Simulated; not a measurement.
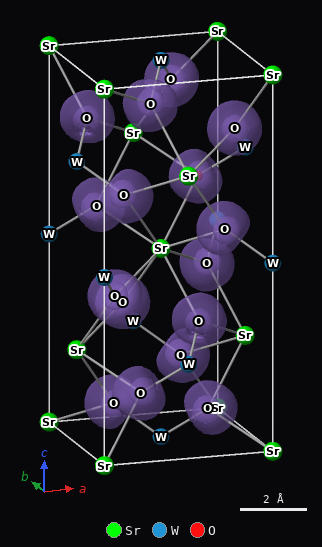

The picture shows: SrWO4. Isosurface of the ELF at 0.75 (purple), seen slightly off an axis. Only the valence region is drawn (cores and ρ < 0.01 e/Å³ removed). Sticks mark near contacts.

Space group I4₁/a; a structure from a database of computed crystals, not necessarily the ambient phase; changed on purpose from its base cell (volume × 1.03, shape and atoms relaxed).

The calculation used an electronic-structure code, DFT PBEsol, scalar-relativistic, plane waves, PAW.

Core electrons are frozen (PAW), and the valence fields are smoothed inside the atomic spheres.

Identify the bonds, lone pairs and shells in this picture.

The surface consists of 16 regions wrapped around O (the valence shell of each), counted in one cell of 24 atoms. Any copies at cell faces, edges or corners count once.

Values along some short contacts:
W–O (1.79 Å): the ELF peaks at about 0.75 in the valence shell of O, 0.5 Å from its nucleus, and drops to about 0.30 between the two atoms. Sr–O (2.59 Å): the ELF peaks at about 0.85 in the valence shell of O, 0.7 Å from its nucleus, and drops to about 0.05 between the two atoms: an ionic contact with no shared pair.

Does the calculation make it a metal, or give it a gap?

It is gapped, with a Kohn–Sham gap of 4.4 eV at the computed k-points (the band edges may lie off the mesh, which would make the gap smaller).

Run time: the PBEsol fixed-volume relaxation behind this (12 atoms in its input) took 69 s of wall time on 4 threads of Intel Xeon at 2.5 GHz (Skylake/Cascade Lake), with a peak memory of 0.81 GiB. The command was `dft run input.yaml --threads 4 --pin off --max-ram 10240MiB --backend cpu --events-out ev --progress --plain --runs-dir out`. The host was shared, so the time is rough. The program was a development build.
